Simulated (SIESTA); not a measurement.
## A series of single points on SiO₂

System: SiO₂ (P4₂/mnm, 6 atoms in the cell).
Method: Kohn-Sham DFT of a periodic cell, PBEsol, PseudoDojo 0.4 standard, converted to PSML, no spin polarisation (SIESTA 5.4.2).

The 7 runs differ only in the geometry, by an even scaling of the cell at fixed fractional positions. The structure derives from a Materials Project entry.

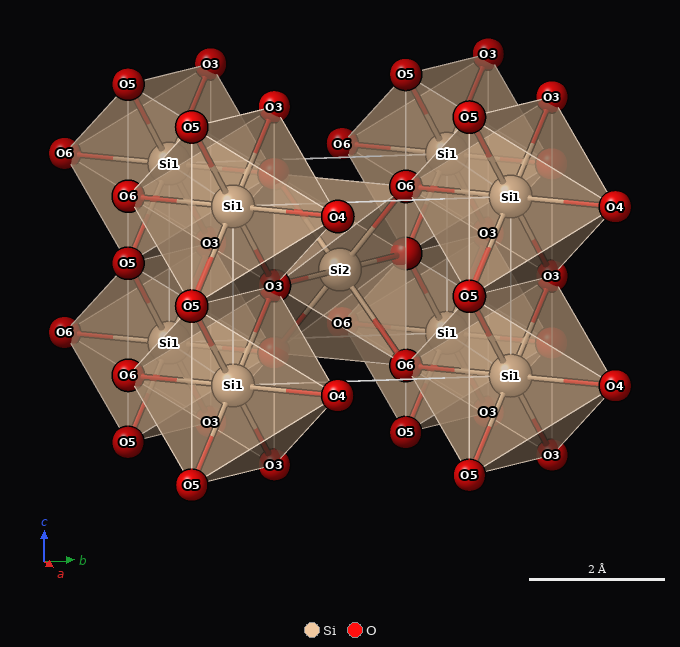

Figure 1. The structure of run 4 (polyhedral view of the cell of the calculation, seen slightly off an axis; polyhedra are completed across the faces of the cell; atoms are numbered from 1 in the order of the input). An atom can appear more than once, as a periodic image.

### Input of run 4
```
SystemName                      SiO2
SystemLabel                     SiO2
NumberOfSpecies                 2
NumberOfAtoms                   6
%block ChemicalSpeciesLabel
  1  14 Si
  2   8 O
%endblock ChemicalSpeciesLabel

LatticeConstant                 1.0 Ang
%block LatticeVectors
     4.2331690000     0.0000000000     0.0000000000
     0.0000000000     4.2331690000     0.0000000000
     0.0000000000     0.0000000000     2.6934950000
%endblock LatticeVectors
AtomicCoordinatesFormat         Fractional
%block AtomicCoordinatesAndAtomicSpecies
     0.0000000000     0.0000000000     0.0000000000  1  Si
     0.5000000000     0.5000000000     0.5000000000  1  Si
     0.8068390000     0.1931610000     0.5000000000  2  O
     0.3068390000     0.3068390000     0.0000000000  2  O
     0.1931610000     0.8068390000     0.5000000000  2  O
     0.6931610000     0.6931610000     0.0000000000  2  O
%endblock AtomicCoordinatesAndAtomicSpecies

%block kgrid.MonkhorstPack
    4   0   0  0.0
    0   4   0  0.0
    0   0   8  0.0
%endblock kgrid.MonkhorstPack
XC.Functional                   GGA
XC.Authors                      PBEsol
PAO.BasisSize                   DZP
PAO.EnergyShift                 0.003 Ry
Mesh.Cutoff                     800 Ry
OccupationFunction              FD
ElectronicTemperature           0.05 eV
MaxSCFIterations                120
SCF.MustConverge                false
SCF.Mixer.Method                Pulay
SCF.Mixer.Weight                0.25
SCF.Mixer.History               8
SCF.DM.Tolerance                5.0e-05
SCF.H.Tolerance                 1.0e-03 eV
WriteForces                     true
Charge.Mulliken                 end
```

Command:
```bash
siesta SiO2.fdf > SiO2.out 2>&1
```

Run 6 differs from it as follows:
```diff
-     4.2331690000     0.0000000000     0.0000000000
-     0.0000000000     4.2331690000     0.0000000000
-     0.0000000000     0.0000000000     2.6934950000
+     4.2888749803     0.0000000000     0.0000000000
+     0.0000000000     4.2888749803     0.0000000000
+     0.0000000000     0.0000000000     2.7289397884
```

### Results, with one run withheld

| run | volume per atom (Å³) | free energy per atom, from the lowest run given (meV) | pressure (GPa) | gap on the mesh (eV) |
| --- | --- | --- | --- | --- |
| 1 | 7.562 | 17.24 | 15.96 | 6.01 |
| 2 | 7.723 | 5.04 | 8.47 | 5.63 |
| 3 | 7.884 | 0.00 | 1.73 | 5.25 |
| 4 | 8.044 | 1.36 | −4.33 | 4.90 |
| 5 | 8.205 | 8.52 | −9.85 | 4.56 |
| 6 | 8.366 | ? | ? | ? |
| 7 | 8.527 | 38.14 | −19.20 | 3.92 |

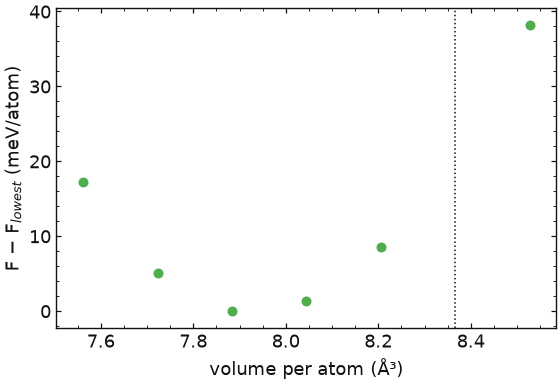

Figure 2. Free energy per atom of the runs given; the dotted line marks run 6.

What should run 6 give?

A cubic polynomial in V^(−2/3) (the Birch–Murnaghan form), fitted to the 6 runs given, misses them by at most 0.01 meV per atom. With x = V^(−2/3) − 0.25041 Å⁻², it reads F = 0.092628 − 597.72 x + 2.6987e+05 x² + 10682 x³ (meV per atom). At run 6 it gives 20.96 meV per atom, and the run itself gives 20.99. The slope of the fit gives a pressure −dF/dV of −14.81 GPa there, and the run prints −14.84 GPa. The fit has its minimum at 7.928 Å³ per atom, where V d²F/dV² gives 307 GPa. Cell shape and fractional positions are held, so this is the stiffness under even scaling; the relaxed bulk modulus wasn't computed. The gap on the mesh goes, without turning, from 6.01 eV in run 1 to 3.92 eV in run 7; run 6 has 4.23 eV. These are gaps of this functional on this mesh, which can miss the band edges; they aren't the measured gap.

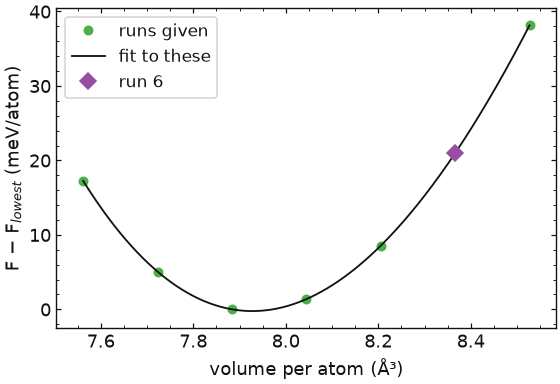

Figure 3. The fit and the withheld run.

### Some lines of the output (run 6)
```
[...]
outcell: Cell volume (Ang**3)        :     50.1973
stepf: Fermi-Dirac step function
siesta: Etot    =     -2026.240587
siesta: FreeEng =     -2026.240587
        iscf     Eharris(eV)        E_KS(eV)     FreeEng(eV)     dDmax    Ef(eV) dHmax(eV)
siesta: E_KS(eV) =            -2030.7000
siesta: E_KS - E_eggbox =     -2030.7000
siesta: Etot    =     -2030.700046
siesta: FreeEng =     -2030.700046
siesta:         Fermi =      -5.080614
siesta: Cell volume =         50.197343 Ang**3
    Orbital volume contribution        =           3.386990 eV
```

Notes: Points of doubt noted for this run: mulliken charges of long orbitals. With a small basis of atomic orbitals these values can differ much from converged plane-wave results.

Run times: 7 timed runs behind this (PBEsol single point; inputs of 6 atoms) took 1.9 to 2.1 min of wall time each (median 2.1 min), on one thread of Arm Neoverse V1. The hosts were shared, so the times are rough.
